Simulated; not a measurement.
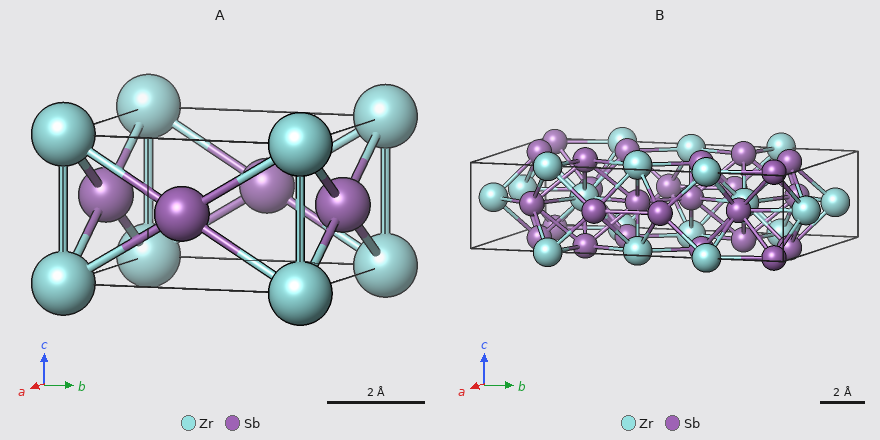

Two structures of ZrSb2, each relaxed to rest (conventional cells in solid outline, small ones repeated, not to one scale). Method: DFT PBE, scalar-relativistic, plane waves, PAW, without spin polarisation.

Name structures A and B.

A: 3 atoms a cell on a primitive tetragonal lattice, P4/mmm. B: 24 atoms a cell on a primitive orthorhombic lattice, Pnnm.

Which structure is more stable?

B is lower, by 352 meV/atom at this level of theory (energies at zero smearing). Volumes: A 28.3, B 24.9 Å³/atom.

One or both may be structure types tried for this composition rather than known phases.

Timing: of two timed runs behind this (PBE cell relaxation), the shorter needed 59 s of wall time and the longer 15 min, on 1 to 4 threads of Arm Neoverse V2 or Intel Xeon 6975P-C (Granite Rapids). Shared hosts; development build.
